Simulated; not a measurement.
# Calculations on ZnGa2S4

### Relaxation

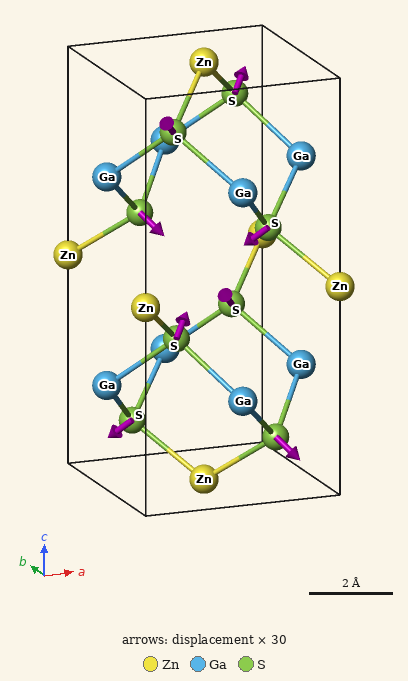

This is a relaxation of a crystal of ZnGa$_{2}$S$_{4}$ (set up in I-42m). The starting structure is drawn; purple arrows show the displacements (the part carried along by the change of the cell is left out), 30 times their true length.

The picture is a ball-and-stick view of the conventional cell (2 times the calculation's cell), seen slightly off an axis. Lengths and directions refer to the drawn axes.

Case: volume × 0.94, shape and atoms relaxed.

Computed with DFT r2SCAN, scalar-relativistic, plane waves, PAW. Settings: plane-wave cutoff 500 eV; k-point mesh 8 × 8 × 8; occupations gaussian; smearing width 0.02 eV; no spin polarisation; cell relaxed at fixed volume; force threshold 0.01 eV/Å; at most 30 steps.

Atoms of which element are displaced furthest, and by how much?

Answer. Sulfur: up to 0.028 Å, against 0.000 Å for gallium.

Describe the change and its energy.

Answer. After 2 accepted moves (3 points after the start) the energy has fallen by 1.7 meV per atom. The largest force component goes from 0.17 to 0.00086 eV/Å. The pressure goes from 4.67 to 3.75 GPa. The SCF was repeated once at an unchanged geometry on a basis and grid sized afresh for the cell, which shifted the energy by less than 0.05 meV per atom at most. The largest moves relative to the cell, 0.028 Å, are those of S atoms. Ga and Zn stay in place. The drawn cell changes at constant volume: a = b 5.094 → 5.102 Å (+0.2 %), c 10.545 → 10.511 Å (−0.3 %). Some distances before and after: Ga–S 2.257 → 2.268 Å, S–Zn 2.292 → 2.300 Å. The space group stays I-42m (No. 121). The run took 90 s on 2 threads of AMD EPYC 7R43 64-Core Processor (Zen 3), on a shared host, peak memory 1 GiB.

### Relaxation

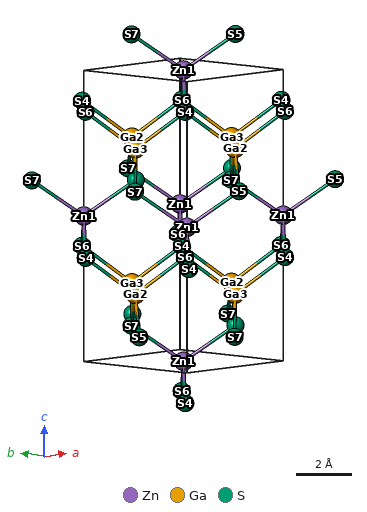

Starting structure of a crystal of ZnGa$_{2}$S$_{4}$ (set up in I-42m). Style: ball-and-stick. Shown: the conventional cell (2 times the calculation's cell), from a free direction. Lengths and directions refer to the drawn axes.

Case: volume × 0.97, shape and atoms relaxed.

Theory: DFT r2SCAN, scalar-relativistic, plane waves, PAW.

Input
```yaml
crystal:
  lattice:
    - [-2.5695489597, 2.5695489597, 5.3446290379]
    - [2.5695489597, -2.5695489597, 5.3446290379]
    - [2.5695489597, 2.5695489597, -5.3446290379]
  atoms:
    - { symbol: Zn, position: [0.5, 0.5, 0.0] }
    - { symbol: Ga, position: [0.75, 0.25, 0.5] }
    - { symbol: Ga, position: [0.25, 0.75, 0.5] }
    - { symbol: S, position: [0.1161644779, 0.1161644779, 0.4782904838] }
    - { symbol: S, position: [0.3621260059, 0.8838355221, 0.0] }
    - { symbol: S, position: [0.6378739941, 0.6378739941, 0.5217095162] }
    - { symbol: S, position: [0.8838355221, 0.3621260059, 0.0] }
basis:
  ecutwfc: 500
kpoints:
  mp_grid: { grid: [8, 8, 8] }
hamiltonian:
  xc: r2scan
scf:
  occupations: { method: gaussian, width: 0.02 }
output:
  forces: true
  stress: true
  eigenvalues: true
relax:
  adjacent_minimum: "off"
  f_tol: 0.01
  max_steps: 30
  cell: { stress_tol: 0.1, fix: [volume] }
```

Launched with:
```bash
dft run input.yaml --threads 2 --pin off --max-ram 5120MiB --backend cpu --events-out ev --progress --plain --runs-dir out
```

### Predict the outcome.

The largest moves relative to the cell, 0.029 Å, are those of S4, S5, S6 and S7. S7 goes along [−2 2 −1]. Ga and Zn stay in place. The drawn cell changes at constant volume: a = b 5.139 → 5.147 Å (+0.2 %), c 10.689 → 10.656 Å (−0.3 %). Some distances before and after: Ga2–S4 2.270 → 2.281 Å, Zn1–S4 2.307 → 2.316 Å. The space group stays I-42m (No. 121). After 2 accepted moves (3 points after the start) the energy has fallen by 1.6 meV per atom. Largest force component: 0.16 eV/Å at the start, 0.0016 eV/Å at the end. Pressure: 2.59 GPa at the start and 1.72 GPa at the end. The SCF was repeated once at an unchanged geometry on a basis and grid sized afresh for the cell, which shifted the energy by less than 0.05 meV per atom at most.

History of the run:

```
step  E − E(0), meV/atom  largest force component, eV/Å  pressure, GPa                      note
   0                0.00                         0.1617           2.59                          
   1               -1.54                         0.0251           1.90                          
   2               -1.63                         0.0016           1.72                          
   3               -1.63                         0.0016           1.72  same geometry, new basis
```

### A change

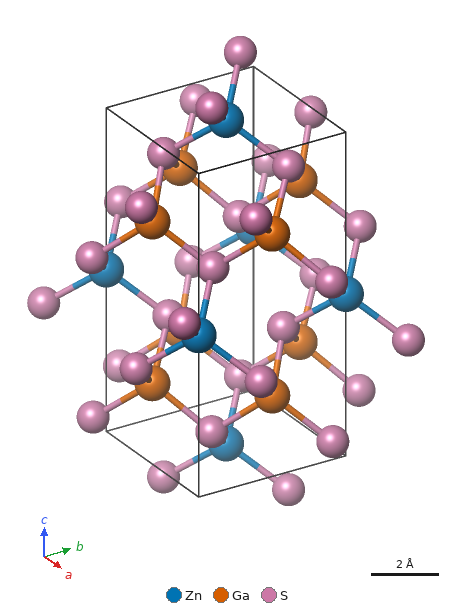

This is solid ZnGa₂S₄ (set up in I-42m). Style: ball-and-stick. Shown: the conventional cell (2 times the calculation's cell), from a free direction. Lengths and directions refer to the drawn axes.

Level of theory: DFT r2SCAN, scalar-relativistic, plane waves, PAW. Set-up: plane-wave cutoff 500 eV; k-point mesh 8 × 8 × 8; occupations gaussian; smearing width 0.02 eV; no spin polarisation.

The variant: The volume is changed by +3.0 %. The cell's shape and the atoms are relaxed at that volume.

### What is the effect?

Cell: a = b 5.192 → 5.235 Å (+0.8 %), c 10.798 → 10.937 Å (+1.3 %). Volume +3.0 %. The largest moves relative to the cell, 0.029 Å, are those of S atoms. Zn and Ga stay in place. Near-neighbour distances before and after: S–Zn 2.331 → 2.345 Å, Ga–S 2.293 → 2.304 Å. The space group stays I-42m (No. 121). It costs 2.9 meV per atom. The pressure goes from 0.0 to −1.5 GPa.
